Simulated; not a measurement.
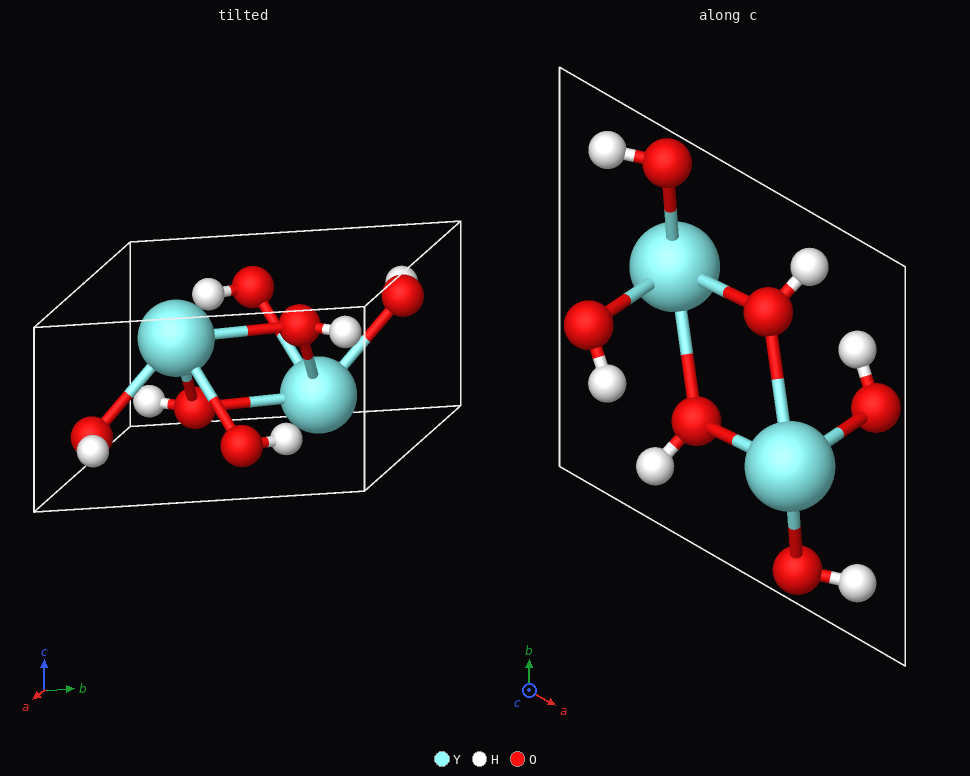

Ball-and-stick model, viewed slightly off an axis and along the c axis. Atoms at the boundary of the conventional unit cell (the box) are drawn once for each face, edge or corner they touch.

The box has a = 6.28 Å, b = 6.28 Å, c = 3.53 Å, α = 90.00°, β = 90.00°, γ = 120.00°.

Q: Count the atoms and give the formula.

A: YH₃O₃. The cell holds 2 Y, 6 H, 6 O, counting shared atoms by their share.

Q: To which atoms is each H bonded?

A: One O at about 1.0 Å.

Q: Is the bonded network molecular, chain-like, layered or three-dimensional?

A: The bonds build a three-dimensional framework.

Origin of the cell: a structure listed in the Materials Project. Earlier steps of the study may have refined or changed the cell and positions. It was run through an electronic-structure code as a DFT input.

Time and hardware: the HSE06 single point behind this (14 atoms in its input) needed 2 min on one NVIDIA H100 GPU, with 2 threads of AMD EPYC 7R13 (Zen 3). The host was shared, so the time is rough. The program was a development build.
